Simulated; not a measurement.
# Ti (Fm-3m): reference runs

Reference runs on Ti: the cell as given and a disturbed copy.

Program: an electronic-structure code. These are calculated values, not measurements. Logs are shortened: lines on timing, memory, paths and dates and some standing lists are left out, and cuts for length are marked.

## Step 1: Starting point

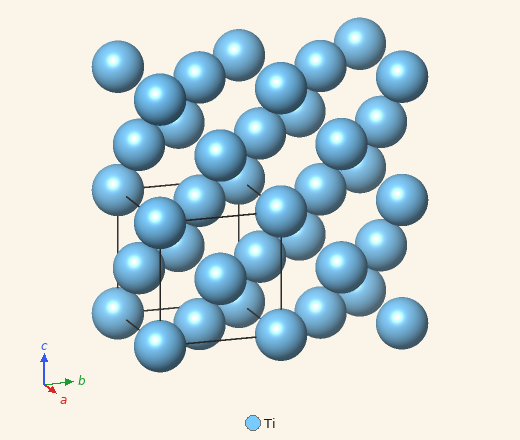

The structure, seen slightly off an axis (titanium blue).

This isn't the form of Ti at room conditions, which is hcp.

## Step 2: Single point, PBE

input.yaml

```yaml
crystal:
  lattice:
    - [0.0, 2.03, 2.03]
    - [2.03, 0.0, 2.03]
    - [2.03, 2.03, 0.0]
  atoms:
    - { symbol: Ti, position: [0.0, 0.0, 0.0] }
kpoints:
  mp_grid: { grid: [11, 11, 11] }
scf:
  occupations: { method: fermi_dirac, width: 0.05 }
hamiltonian:
  xc: pbe
  pseudopotentials: { kind: all_electron, lapw: { basis_error: 0.001 } }
output:
  forces: true
  stress: true
  eigenvalues: true
  populations: true
```

Potentials or basis: all-electron LAPW, scalar-relativistic.

The run is started by

```
dft run input.yaml --threads 1 --pin off --max-ram 2560MiB --backend cpu --events-out ev --progress --plain --runs-dir out
```

Log:

```text
Warning: RAYON_NUM_THREADS=1 ignored (pool sized by the plan → 1); use --threads N
Ti: projections on atomic orbitals take those of the free atom 1s2 2s2 2p6 3s2 3p6 3d2 4s2, of charge +0.00 (hamiltonian.pseudopotentials.projection_atoms)
LAPW: plane waves up to 7.677 Å⁻¹, error target 1.0e-3 eV per atom; small_component_spin mean_spin; Ti in spheres of 1.435 Å, 12 of its electrons in bands, Dirac shells [] (how accurate: hamiltonian.pseudopotentials.lapw.basis_error, Limitations)
Engine: dft, x86_64-unknown-linux-gnu
Pseudopotentials: kind: all_electron
Pseudopotential: Ti, LAPW, valence charge 12, lapw/all_electron/scalar/gaussian/Ti, Koelling and Harmon's equation, gaussian nucleus
Functional definition: PBE
  parameter kappa = 0.804
  parameter beta = 0.06672455060314922
  exchange = pbe_x(kappa = kappa, mu = beta*pi^2/3)
  correlation = pbe_c(beta = beta)
Crystal: 1 atoms, lattice volume = 16.731 Å³
Basis set: ecut = 224.54001396324827 eV, 137 PW (Γ), exchange–correlation at level 2
Bands: 10, of which v1, the nominal top of the filled ones, is band 6 counted from 1 (5 counted from 0)
Symmetry: 48 space group operations
Space group: Fm-3m (ITA 225), of the structure as read, at distance tolerance 2.6e-5 Å
k-points: 56 of 1331
Non-local potential: Ti, projectors of the file, none
Initial density: superposition of atomic densities (chi_scale 0.1, normalization cell)
Initial wavefunctions: plane waves of lowest kinetic energy (no species holds an atomic orbital)
Functional: x = pbe(κ = 0.804, μ = 0.2195149727645171), c = pbe(β = 0.06672455060314922)
iter 1 solved again at ethr=3.94e-4 eV; its pass at ethr=1.00e-1 eV (dr2=4.73e-2 eV) is discarded
SCF iter   1: F=—  HF=-23233.432724 eV  |F-HF|=—  |Δ(HF+E_count)|=         —  Δρ=2.14e-2  dr2=4.80e-2  ethr=3.94e-4  ⟨swp⟩=2.9  Hψ=4145  notcnv=0
preconditioner: auto → none  [metal: Δε(μ)=0.034 eV  Ē_g=4.637 eV  σ=0.050 eV  W_gap=0.17  n_scr=0 (ndim 8)  ℏωp=18.2 eV  f_vac=0.000  D(μ)=1.44/eV (n_scr^D=14)]
iter 2 solved again at ethr=1.22e-5 eV; its pass at ethr=3.94e-4 eV (dr2=1.47e-3 eV) is discarded
SCF iter   2: F=—  HF=-23233.286832 eV  |F-HF|=—  |Δ(HF+E_count)|=   1.46e-1  Δρ=3.45e-3  dr2=1.47e-3  ethr=1.22e-5  ⟨swp⟩=2.0  Hψ=3006  notcnv=0
SCF iter   3: F=—  HF=-23233.273811 eV  |F-HF|=—  |Δ(HF+E_count)|=   1.30e-2  Δρ=3.29e-3  dr2=1.00e-3  ethr=1.22e-5  ⟨swp⟩=2.8  Hψ=1818  notcnv=0
SCF iter   4: F=—  HF=-23233.274131 eV  |F-HF|=—  |Δ(HF+E_count)|=   3.19e-4  Δρ=2.54e-4  dr2=5.81e-6  ethr=8.34e-6  ⟨swp⟩=2.0  Hψ=1638  notcnv=0
SCF iter   5: F=—  HF=-23233.274136 eV  |F-HF|=—  |Δ(HF+E_count)|=   5.36e-6  Δρ=3.11e-5  dr2=1.35e-7  ethr=4.84e-8  ⟨swp⟩=2.0  Hψ=1638  notcnv=0
SCF iter   6: F=-23233.274136 eV  HF=-23233.274136 eV  |F-HF|=2.76e-10  |Δ(HF+E_count)|=   1.39e-7  Δρ=1.52e-6  dr2=3.88e-10  ethr=1.12e-9  ⟨swp⟩=2.2  Hψ=1659  notcnv=0
SCF 1 converged in 6 iterations: F = -23233.274136 eV  dr2 = 3.88e-10
SCF converged after 6 iterations
Free energy (F): -23233.274136 eV
Harris-Foulkes:  -23233.274136 eV  (|F-HF|=2.76e-10)
Internal energy: -23233.262851 eV  (E = F + TS)
E sigma→0 (E₀):  -23233.268493 eV
Entropy (-TS):   -0.011286 eV (-11.286 meV/atom)
Fermi energy:    14.294388 eV
--- Per-component energies (eV) ---
  E_band       = -144.233931
  E_kinetic    = 23458.855008
  E_xc         = -1148.435585
  E_electrostatic = -45543.682274  (all electrons and nuclei)
  E_smearing   = -0.011286  (= −TS)
  E_closure    = 0.000000  (closes the sum)
  E_atoms      = -23226.621050  (free atoms, spherical and without spin; not in F)
  Σ components = -23233.274136   (vs F -23233.274136, Δ=0.00e0)
  Basis errors (estimates in eV, not in F): energy 1.1e-4 per atom: plane waves 7.6e-5 (3.8e-5 summed), levels above the bands 6.4e-70, relativity 9.2e-9, radial functions 3.7e-5, core shells 3.0e-8; eigenvalues (radial functions only) 1.4e-6; not estimated: angular momenta, meshes, grids; target (lapw.basis_error) 1.0e-3; muffin-tin radii Ti 1.435 Å
--- Forces (eV/Å), atoms counted from 1 ---
  atom   1  Ti    -0.00000000     0.00000000     0.00000000
  max |Σ_I F_I| component: 2.47e-32 eV/Å
--- Stress (GPa, compression-positive) ---
        4.182461      -0.000000      -0.000000
       -0.000000       4.182461       0.000000
       -0.000000       0.000000       4.182461
  P = ⅓ Tr σ = 4.1825 GPa (41.825 kbar)
--- Band table (eV; the first three rows and the last of 56) ---
  k-point 0: bands = ["-42.2933", "-18.1248", "-18.1248", "-18.1248", "8.1436", "15.2054", "15.2054", "15.2054", "16.9289", "16.9289"]
  k-point 1: bands = ["-42.2820", "-18.1873", "-18.1325", "-18.1325", "8.4179", "15.0357", "15.3026", "15.3026", "16.8675", "16.8675"]
  k-point 2: bands = ["-42.2517", "-18.3529", "-18.1532", "-18.1532", "9.1852", "14.6450", "15.4750", "15.4750", "16.8250", "16.8250"]
  k-point 55: bands = ["-42.1042", "-18.6375", "-18.5966", "-18.3841", "12.7178", "13.6125", "14.1645", "16.5715", "18.2396", "22.7233"]
--- Löwdin populations: 1 site ---
  site symbol       q [e]
     0     Ti     21.8817
  spilling = 0.005378 (of n_electrons = 22.000000)
```

Run time: 2.3 s. Hardware: 1 thread of Intel Xeon Platinum 8488C (Sapphire Rapids), shared host; peak memory 0.28 GiB.

Results:

```yaml
Free_energy: -23233.2741 eV
Pressure: 4.2 GPa
Band_gap_on_the_k_mesh: none (metal or under the smearing width)
```

## Step 3: Equation of state, PBE

Potentials or basis: all-electron LAPW, scalar-relativistic.

This step only gathers the single runs of the series.

Results:

```
Equilibrium volume                      : 17.36 Å³/atom
Bulk modulus                            : 106 GPa
Pressure derivative of the bulk modulus : 3.5
```

Energy against volume, from the lowest point:
```tsv
volume (Å³/atom)	energy (meV/atom)
15.727	59.01
16.062	36.12
16.396	19.28
16.731	7.95
17.065	1.66
17.400	0.00
17.735	2.59
```

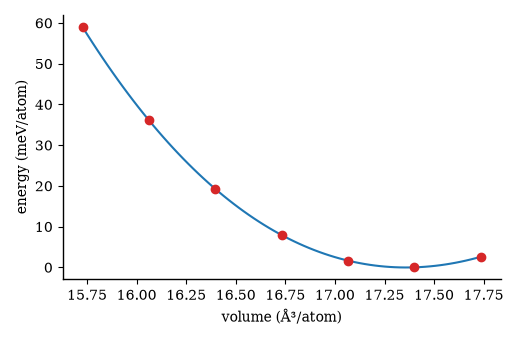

E(V) and its fit.

## Step 4: Single point, PBE (cell strained at random at fixed volume)

input.yaml: that of step 2 with these lines changed.

```diff
@@ -2,7 +2,7 @@
   lattice:
-    - [0.0, 2.03, 2.03]
-    - [2.03, 0.0, 2.03]
-    - [2.03, 2.03, 0.0]
+    - [0.021768, 1.998691, 2.031315]
+    - [2.006457, 0.002994, 2.050089]
+    - [2.039505, 2.050514, -0.030055]
   atoms:
-    - { symbol: Ti, position: [0.0, 0.0, 0.0] }
+    - { symbol: Ti, position: [-0.01567, 0.00381, 0.006629] }
 kpoints:
```

Potentials or basis: all-electron LAPW, scalar-relativistic.

The run is started by

```
dft run input.yaml --threads 1 --pin off --max-ram 2560MiB --backend cpu --events-out ev --progress --plain --runs-dir out
```

Log:

```text
Warning: RAYON_NUM_THREADS=1 ignored (pool sized by the plan → 1); use --threads N
Ti: projections on atomic orbitals take those of the free atom 1s2 2s2 2p6 3s2 3p6 3d2 4s2, of charge +0.00 (hamiltonian.pseudopotentials.projection_atoms)
LAPW: plane waves up to 7.816 Å⁻¹, error target 1.0e-3 eV per atom; small_component_spin mean_spin; Ti in spheres of 1.407 Å, 12 of its electrons in bands, Dirac shells [] (how accurate: hamiltonian.pseudopotentials.lapw.basis_error, Limitations)
[... 8 set-up lines as earlier in the session ...]
Crystal: 1 atoms, lattice volume = 16.731 Å³
Basis set: ecut = 232.76998038696243 eV, 137 PW (Γ), exchange–correlation at level 2
Bands: 10, of which v1, the nominal top of the filled ones, is band 6 counted from 1 (5 counted from 0)
Symmetry: 2 space group operations
Space group: P-1 (ITA 2), of the structure as read, at distance tolerance 2.6e-5 Å
k-points: 666 of 1331
[... 4 set-up lines as earlier in the session ...]
iter 1 solved again at ethr=4.72e-4 eV; its pass at ethr=1.00e-1 eV (dr2=5.67e-2 eV) is discarded
SCF iter   1: F=—  HF=-23233.426090 eV  |F-HF|=—  |Δ(HF+E_count)|=         —  Δρ=2.30e-2  dr2=5.74e-2  ethr=4.72e-4  ⟨swp⟩=2.9  Hψ=49417  notcnv=0
preconditioner: auto → none  [metal: Δε(μ)=0.003 eV  Ē_g=4.637 eV  σ=0.050 eV  W_gap=0.01  n_scr=0 (ndim 8)  ℏωp=18.2 eV  f_vac=0.000  D(μ)=1.49/eV (n_scr^D=14)]
iter 2 solved again at ethr=1.17e-5 eV; its pass at ethr=4.72e-4 eV (dr2=1.41e-3 eV) is discarded
SCF iter   2: F=—  HF=-23233.280318 eV  |F-HF|=—  |Δ(HF+E_count)|=   1.46e-1  Δρ=3.45e-3  dr2=1.41e-3  ethr=1.17e-5  ⟨swp⟩=2.0  Hψ=35733  notcnv=0
SCF iter   3: F=—  HF=-23233.268335 eV  |F-HF|=—  |Δ(HF+E_count)|=   1.20e-2  Δρ=3.43e-3  dr2=1.13e-3  ethr=1.17e-5  ⟨swp⟩=2.9  Hψ=21780  notcnv=0
SCF iter   4: F=—  HF=-23233.268624 eV  |F-HF|=—  |Δ(HF+E_count)|=   2.88e-4  Δρ=3.25e-4  dr2=1.15e-5  ethr=9.40e-6  ⟨swp⟩=2.0  Hψ=19594  notcnv=0
SCF iter   5: F=—  HF=-23233.268627 eV  |F-HF|=—  |Δ(HF+E_count)|=   3.65e-6  Δρ=3.02e-5  dr2=9.17e-8  ethr=9.59e-8  ⟨swp⟩=2.0  Hψ=19594  notcnv=0
SCF iter   6: F=-23233.268628 eV  HF=-23233.268628 eV  |F-HF|=2.51e-9  |Δ(HF+E_count)|=   1.90e-7  Δρ=7.35e-6  dr2=7.79e-9  ethr=7.64e-10  ⟨swp⟩=2.6  Hψ=20367  notcnv=0
SCF 1 converged in 6 iterations: F = -23233.268628 eV  dr2 = 7.79e-9
SCF converged after 6 iterations
Free energy (F): -23233.268628 eV
Harris-Foulkes:  -23233.268628 eV  (|F-HF|=2.51e-9)
Internal energy: -23233.256632 eV  (E = F + TS)
E sigma→0 (E₀):  -23233.262630 eV
Entropy (-TS):   -0.011996 eV (-11.996 meV/atom)
Fermi energy:    14.289352 eV
--- Per-component energies (eV) ---
  E_band       = -144.276001
  E_kinetic    = 23458.875731
  E_xc         = -1148.437908
  E_electrostatic = -45543.694454  (all electrons and nuclei)
  E_smearing   = -0.011996  (= −TS)
  E_closure    = 0.000000  (closes the sum)
  E_atoms      = -23226.621050  (free atoms, spherical and without spin; not in F)
  Σ components = -23233.268628   (vs F -23233.268628, Δ=0.00e0)
  Basis errors (estimates in eV, not in F): energy 1.2e-4 per atom: plane waves 8.9e-5 (4.6e-5 summed), levels above the bands 2.4e-69, relativity 9.1e-9, radial functions 3.3e-5, core shells 5.5e-8; eigenvalues (radial functions only) 9.1e-7; not estimated: angular momenta, meshes, grids; target (lapw.basis_error) 1.0e-3; muffin-tin radii Ti 1.407 Å
--- Forces (eV/Å), atoms counted from 1 ---
  atom   1  Ti     0.00000000     0.00000000     0.00000000
  max |Σ_I F_I| component: 0.00e0 eV/Å
--- Stress (GPa, compression-positive) ---
        4.849974      -1.866673       0.192616
       -1.866673       4.604658       1.539337
        0.192616       1.539337       3.426783
  P = ⅓ Tr σ = 4.2938 GPa (42.938 kbar)
--- Band table (eV; the first three rows and the last of 666) ---
  k-point 0: bands = ["-42.2983", "-18.1523", "-18.1262", "-18.1059", "8.1449", "14.9837", "15.1962", "15.4126", "16.8405", "17.0275"]
  k-point 1: bands = ["-42.2882", "-18.2106", "-18.1329", "-18.1127", "8.4084", "14.8450", "15.2582", "15.4897", "16.8081", "16.9815"]
  k-point 2: bands = ["-42.2610", "-18.3658", "-18.1511", "-18.1300", "9.1469", "14.5017", "15.3596", "15.6240", "16.8377", "16.9613"]
  k-point 665: bands = ["-42.1369", "-18.8858", "-18.2808", "-18.2614", "11.8595", "14.5777", "15.0820", "15.2517", "17.9906", "18.6242"]
--- Löwdin populations: 1 site ---
  site symbol       q [e]
     0     Ti     21.8800
  spilling = 0.005457 (of n_electrons = 22.000000)
```

populations.tsv:

```text
# site	symbol	l	j	q
# orbitals = lowdin
# n_electrons = 22.000000
# spilling = 0.005457
# projection_atom_Ti: 1s2 2s2 2p6 3s2 3p6 3d2 4s2
0	Ti	0_1S	-	1.999975
0	Ti	0_2S	-	1.998541
0	Ti	0_3S	-	1.962235
0	Ti	0_4S	-	0.874794
0	Ti	1_2P	-	5.999977
0	Ti	1_3P	-	5.988502
0	Ti	2_3D	-	3.055930
```

Wall time 21 s (1 thread of Intel Xeon Platinum 8488C (Sapphire Rapids), shared host); peak memory 0.56 GiB.

What came out:

```
Free energy            : -23233.2686 eV
Pressure               : 4.3 GPa
Band gap on the k mesh : none (metal or under the smearing width)
```

Stress tensor (GPa, compression positive):
```
 4.85 -1.87  0.19
-1.87  4.60  1.54
 0.19  1.54  3.43
```

## Step 5: Summary

```csv
task,cell,cutoff (eV),basis error allowed,gap on the mesh (eV),pressure (GPa)
single point,as given,225,0.001 eV/atom,none,4.2
equation of state,as given,-,0.0005 eV/atom,-,-
single point,cell strained at random at fixed volume,233,0.001 eV/atom,none,4.3
```

Alike in all rows: level PBE; potentials or basis all-electron LAPW, scalar-relativistic; no spin polarisation; k mesh 11 × 11 × 11; smearing fermi-dirac 0.05 eV.

Compare energies only between runs with the same functional and basis.
